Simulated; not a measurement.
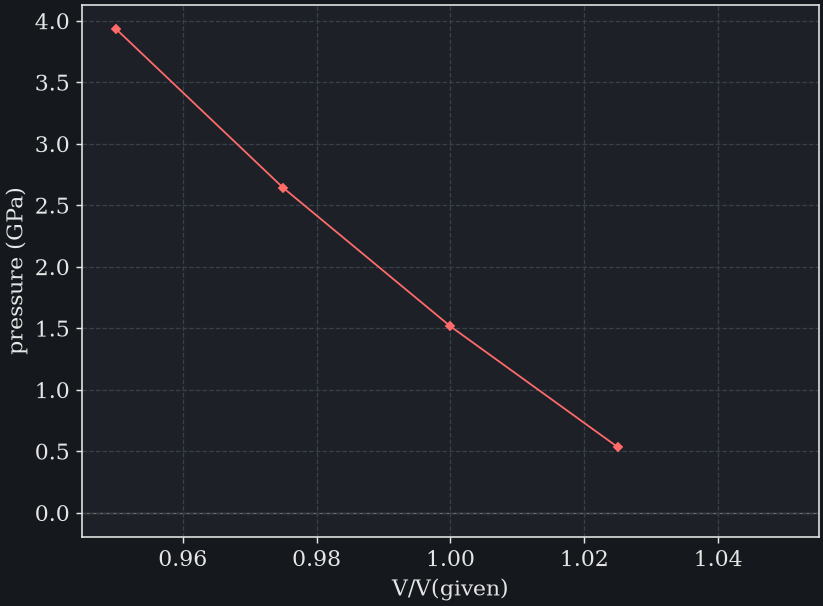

The picture above shows the pressure against V/V(given) for MgTl, space group Pm-3m (No. 221).

Cell as given: a = 3.635 Å, b = 3.635 Å, c = 3.635 Å, α = 90.00°, β = 90.00°, γ = 90.00°; 2 atoms.

Calculation: periodic Kohn-Sham DFT of a crystal at fixed atoms, scaled to the stated factor times the given cell; pressure positive in compression. Level: PBE, no spin-orbit coupling.

```tsv
setting	value
method	frozen-core PAW
relativity	scalar
k mesh	9×9×9
occupations	Fermi–Dirac
smearing width	0.05 eV
wave cutoff	420 eV
PAW set	soft_2
```

V(given) is 24.02 Å³/atom.

The point at V/V(given) 1.050 is left out of the plot. What does the calculation give there?

| V/V(given) | pressure (GPa) |
| --- | --- |
| 1.050 | −0.319 |

Keep in mind: no spin-orbit coupling on heavy atoms.

Timing: 5 timed runs behind this (inputs of 2 atoms) took 3.1 to 17 s of wall time each (median 3.4 s), on one thread (processor not recorded). The program was a development build.
